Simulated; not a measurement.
# Calculations on CdPb$_{26}$S$_{27}$ and related structures

Part 1: Relaxation

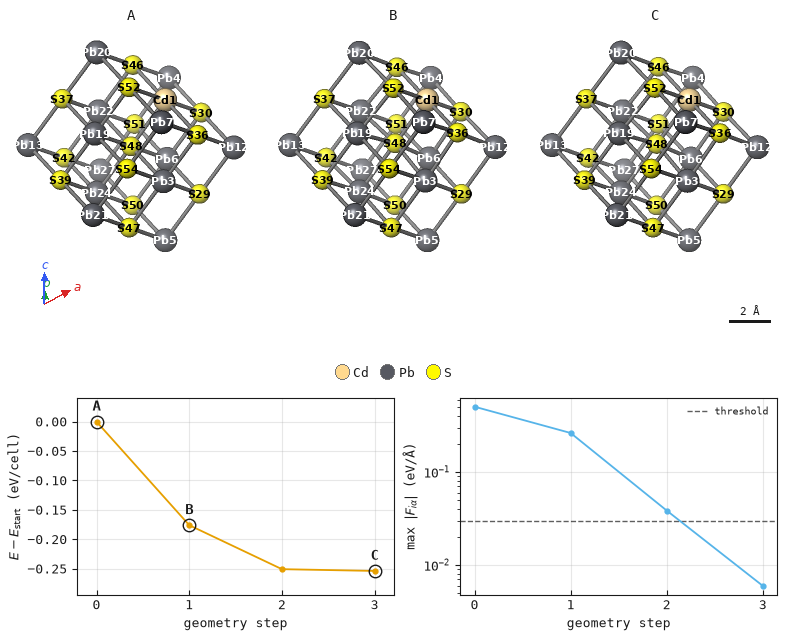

Frames of a relaxation of a defect cell of composition CdPb26S27, marked on the history of the run. A ball-and-stick model of the atoms within 5.8 Å of the atom that moves most (axes of the cell of the calculation), seen from a free direction.

Theory: DFT, PBE, plane-wave PAW, default files, scalar-relativistic. Settings: plane-wave cutoff 420 eV; k-point mesh 2 × 2 × 2; occupations fermi dirac; smearing width 0.01 eV; no spin polarisation; atoms relaxed in a fixed cell; force threshold 0.03 eV/Å; at most 40 steps.

Describe the path.

Answer. The largest moves, 0.15 Å, are those of S30, S34, S36, S46, S48 and S52. S48 goes along [1 −1 1]. Largest moves by element: S 0.15 Å, Pb 0.02 Å. Cd stays in place. The cell doesn't change. Some distances before and after: Cd1–S30 2.966 → 2.816 Å, Pb24–S48 2.966 → 3.092 Å, Pb19–S39 2.966 → 2.990 Å, Pb12–S30 2.966 → 2.951 Å. Bond angles that change, for instance: Pb3–S48–Pb22 180.0° → 174.9°, Cd1–S48–Pb3 90.0° → 92.6°, Pb3–S48–Pb24 90.0° → 87.4°. Over 3 geometry steps the energy falls by 0.254 eV per cell of the calculation. The largest force component goes from 0.5 to 0.006 eV/Å. The run took 2.5 min on 4 threads of Arm Neoverse V2 (shared host), peak memory 6.9 GiB. From step 0 to 1: S atoms move most (0.19 Å), energy −0.176 eV per cell of the calculation. From step 1 to 3: Pb atoms move most (0.06 Å), energy −77.8 meV per cell of the calculation.

| step | E − E(0), meV/atom | largest force component, eV/Å |
| --- | --- | --- |
| 0 | 0.00 | 0.5030 |
| 1 | -3.26 | 0.2623 |
| 2 | -4.64 | 0.0384 |
| 3 | -4.70 | 0.0060 |

Part 2: Relaxation

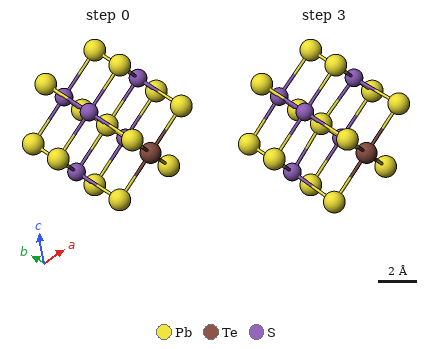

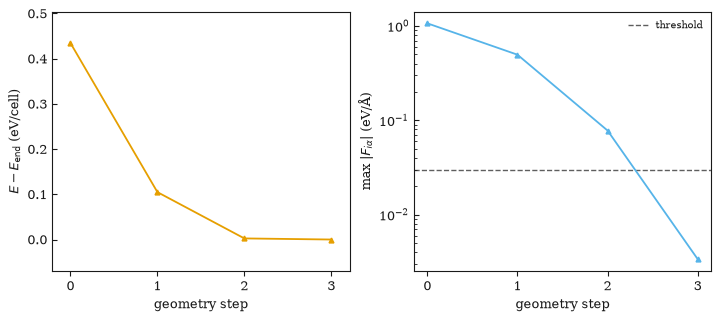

First and last geometry of a relaxation of a defect cell of composition TePb27S26, with the history of the run. Style: ball-and-stick. Shown: the atoms within 4.2 Å of the atom that moves most (axes of the cell of the calculation), slightly off an axis.

Level of theory: DFT, PBE, plane-wave PAW, default files, scalar-relativistic. Set-up: plane-wave cutoff 420 eV; k-point mesh 2 × 2 × 2; occupations fermi dirac; smearing width 0.01 eV; no spin polarisation; atoms relaxed in a fixed cell; force threshold 0.03 eV/Å; at most 40 steps.

Q: Read the history and describe the run.

A: It converged. The energy falls by 0.435 eV per cell of the calculation in 3 geometry steps. The largest force component goes from 1.1 to 0.0034 eV/Å. The largest moves, 0.14 Å, are those of Pb atoms. Largest moves by element: Pb 0.14 Å, S 0.05 Å. Te stays in place. The cell stays as it was. Near-neighbour distances that change, for instance: Pb–Te 2.966 → 3.105 Å, Pb–S 2.966 → 2.881 Å, Pb–S 2.966 → 2.956 Å. Bond angles that change, for instance: S–Pb–S 180.0° → 174.9°, Te–Pb–S 90.0° → 87.5°, S–Pb–S 90.0° → 92.5°.

Part 3: Defect

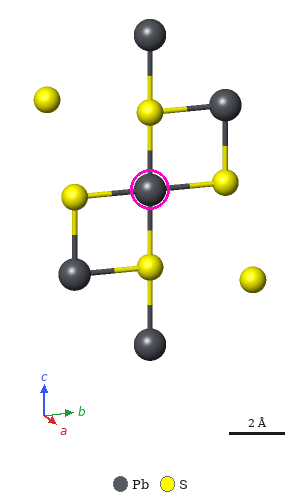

Perfect PbS. A ball-and-stick model of the atoms within 6.0 Å of one point, in a slice 3.4 Å thick across the line of sight, seen slightly off an axis.

These are results of an electronic-structure code, DFT, PBE, plane-wave PAW, default files, scalar-relativistic, not measurements. Settings: plane-wave cutoff 420 eV; k-point mesh 2 × 2 × 2; occupations fermi dirac; smearing width 0.01 eV; no spin polarisation. The axes drawn are those of the host's conventional cell.

A lead atom is replaced by barium at the ringed place, in charge state 0. The supercell has 54 sites, and the atoms are relaxed at the host's cell.

**Predict the relaxed surroundings of the defect.**

In the host the Pb atom has 6 S at 2.97 Å; the Ba atom ends with 6 S at 3.04 Å. Of the host's atoms, a sulfur atom moves furthest from its site, by 0.08 Å. Relaxing the atoms from the host's sites lowers the energy by 0.13 eV.

The relaxed defect, seen from the same direction:

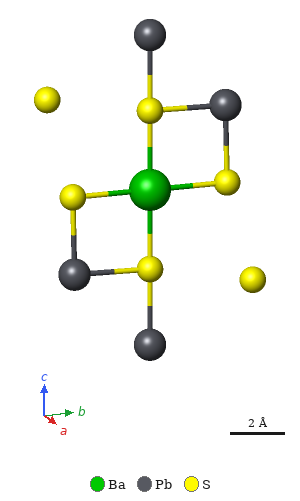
